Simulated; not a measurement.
System: NbPd₂ (space group Immm).

Method: all-electron LAPW DFT, no spin polarisation; energies at scaled volumes of the given cell, shape and fractions fixed, counted from the fit's minimum, third-order Birch-Murnaghan fit. All runs: no spin polarisation.

| setting | value |
| --- | --- |
| k mesh | 11×11×11 |
| occupations | Fermi–Dirac |
| smearing width | 0.05 eV |
| potentials | all electron LAPW, scalar relativistic |

Predict the energy against volume, with one curve for each functional. The cases: r2SCAN; LDA.

The fitted equilibrium volumes, smallest first, are LDA 14.913, r2SCAN 15.579 Å³/atom. The fitted bulk moduli, smallest first, are r2SCAN 211.2, LDA 239.6 GPa.

r2SCAN:
```
volume (Å³/atom)  energy (meV/atom)
           14.79              29.17
           15.10              10.13
           15.42               1.10
           15.73               0.99
           16.05               8.80
           16.36              23.64
           16.68              44.72
```

LDA:
```
volume (Å³/atom)  energy (meV/atom)
           14.79                  1
           15.10                  2
           15.42                 12
           15.73                 30
           16.05                 56
           16.36                 88
           16.68                125
```

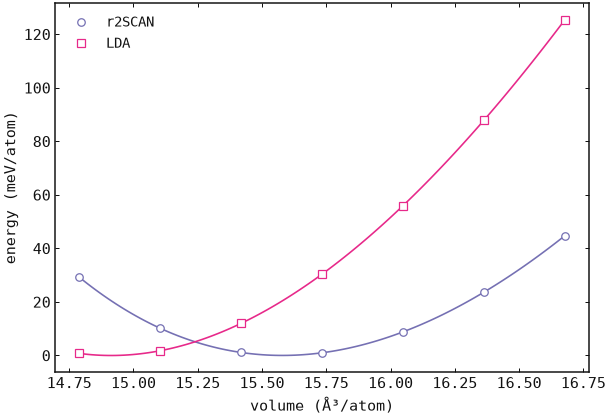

Caveats: the atomic fractions, and in a volume scan the shape, are frozen while scaling, which makes layered, chain and framework solids too stiff.

Wall times with 3 atoms in the input: LDA equation of state, 7.6 min; r2SCAN equation of state, 7.9 min. They ran on 2 threads of Arm Neoverse V2. Each time covers all that its run computed. The hosts were shared with other jobs. The program was a development build.
